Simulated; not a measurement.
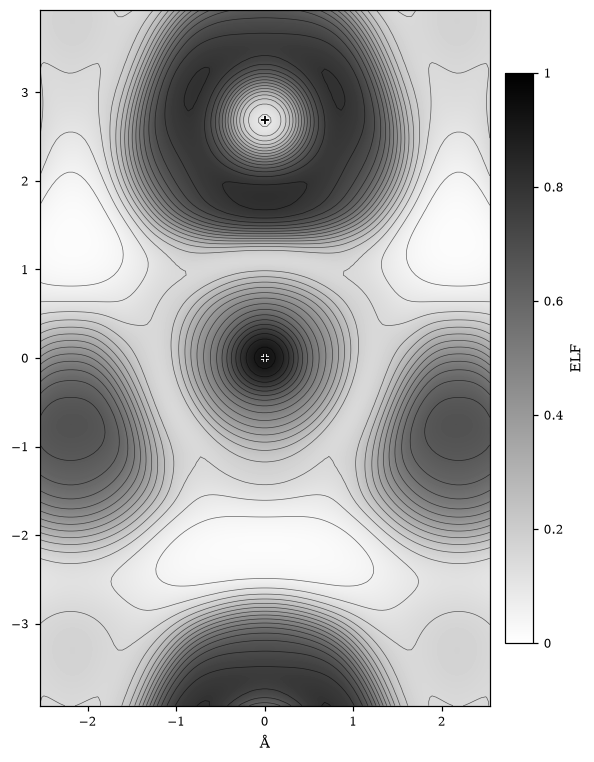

The electron localisation function on a plane through atoms (crosses mark nuclei in the plane).

These are results of DFT PBE, scalar-relativistic, plane waves, PAW, not measurements.

Candidates:
A. ZrB, a = 4.90 Å, b = 4.90 Å, c = 4.90 Å, α = 90.00°, β = 90.00°, γ = 90.00°. Space group Fm-3m; computed without spin polarisation.
B. CdSe, a = 4.38 Å, b = 4.38 Å, c = 7.15 Å, α = 90.00°, β = 90.00°, γ = 120.00°. Space group P6₃mc.

Which candidate gave the map?

Candidate B: CdSe on the (100) plane of the conventional cell, which holds Cd and Se. Cd–Se (2.69 Å): the ELF is about 0.40 at the midpoint and 0.15 at its lowest between the atoms.

Cost: of two timed runs behind this (PBE cell relaxation), the shorter took 6 s of wall time and the longer 25 s, on 2 to 4 threads of Arm Neoverse V1 or Intel Xeon Platinum 8488C (Sapphire Rapids). Shared hosts; development build.
